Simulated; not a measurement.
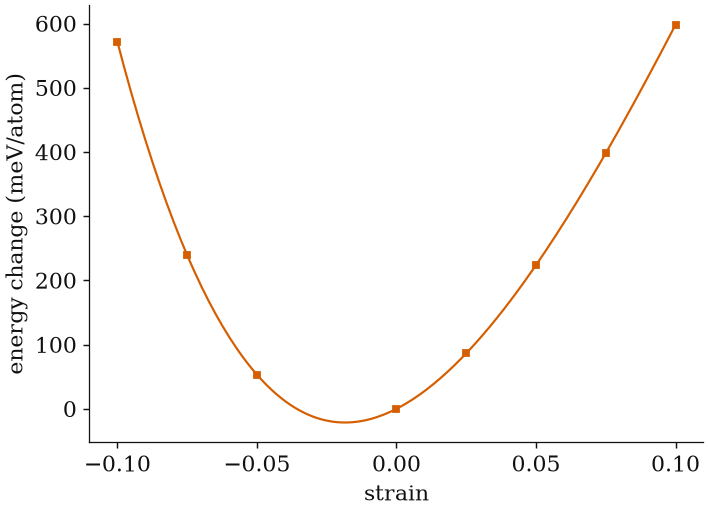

The figure shows the energy change against strain for MoPt, space group P-6m2 (No. 187).

Structure:
```yaml
crystal:
  lattice:
    - [2.82147, 0.00000, 0.00000]
    - [-1.41074, 2.44347, 0.00000]
    - [0.00000, 0.00000, 4.52709]
  atoms:
    - { symbol: Mo, position: [0.66667, 0.33333, 0.00000] }
    - { symbol: Pt, position: [0.33333, 0.66667, 0.50000] }
```

Calculation: homogeneous strain of a crystal along one Voigt pattern with engineering shear, fractional coordinates fixed, by plane-wave density functional theory with PAW datasets, free energies less that of the undisturbed cell, pressure positive in compression; scalar-relativistic. Level: PBEsol, no spin polarisation.

- wave cutoff: 420 eV
- k mesh: 21×21×10
- occupations: Gaussian
- smearing width: 0.15 eV
- k shift: (0, 0, 0) (mesh steps)
- start: as given
- strain pattern: (1, 1, 0, 0, 0, 0) (xx yy zz yz xz xy with engineering shear)

From this curve and the settings, what does the calculation give for the tensile stress summed over the strain pattern and pressure at the same points?

The tensile stress summed over the strain pattern rises from −191 GPa at strain −0.100 to 78 GPa at 0.100, and changes sign near −0.015. The pressure falls from 77 GPa at strain −0.100 to −37 GPa at 0.100, and changes sign near −0.017.

```
strain  tensile stress summed over the strain pattern (GPa)  pressure (GPa)
-0.100                                                 -191              77
-0.075                                                 -112              45
-0.050                                                  -54              21
 0.000                                                   23             -11
 0.025                                                   46             -21
 0.050                                                   62             -28
 0.075                                                   72             -33
 0.100                                                   78             -37
```

Keep in mind: reference crystal is not relaxed.

Run times: 8 of the runs behind this (PBEsol single point; inputs of 2 atoms) needed 5.2 to 8.4 s of wall time each (median 6.5 s), on one thread (processor not recorded). The program was a development build.
